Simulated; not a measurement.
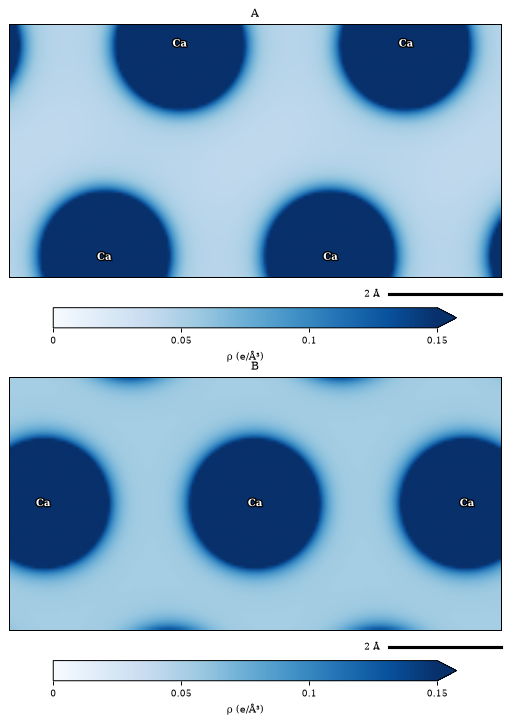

Ca. The valence electron density of two cells that differ in size and shape, on the (11̄0) plane of each (indices in the axes of the calculation cell), at one length scale and on one colour scale; one has 41.4 and the other 50.6 Å³ an atom.

These are results of DFT PBEsol, scalar-relativistic, plane waves, PAW, not measurements.

Core electrons are frozen (PAW), and the valence fields are smoothed inside the atomic spheres.

The larger cell:

```cif
data_structure
_symmetry_space_group_name_H-M 'P 1'
_symmetry_Int_Tables_number 1
_cell_length_a 4.0350
_cell_length_b 4.0350
_cell_length_c 4.0350
_cell_angle_alpha 109.471
_cell_angle_beta 109.471
_cell_angle_gamma 109.471
_cell_volume 50.57
loop_
_atom_site_label
_atom_site_type_symbol
_atom_site_fract_x
_atom_site_fract_y
_atom_site_fract_z
_atom_site_occupancy
Ca1 Ca 0.00000 0.00000 0.00000 1
```

The smaller cell: a = 3.779 Å, b = 3.779 Å, c = 3.779 Å, α = 107.30°, β = 107.30°, γ = 113.91°.

Which panel shows the smaller cell, and what does the compression change?

Panel B is the smaller cell, by 18 % in volume. From the larger cell to the smaller, the shortest Ca–Ca contact goes from 4.03 to 3.78 Å, and the density at its midpoint from 0.04 to 0.05 e/Å³, the ELF there from 0.40 to 0.30; the pressure goes from −2.7 to −0.4 GPa.

Timing: of two timed runs behind this (PBEsol single point), the shorter needed 5.1 s of wall time and the longer 9.9 s, on one thread of Arm Neoverse V1. Launch command: `dft run input.yaml --threads 1 --pin off --max-ram 2560MiB --backend cpu --events-out ev --progress --plain --runs-dir out`. The hosts were shared, and the program was a development build.
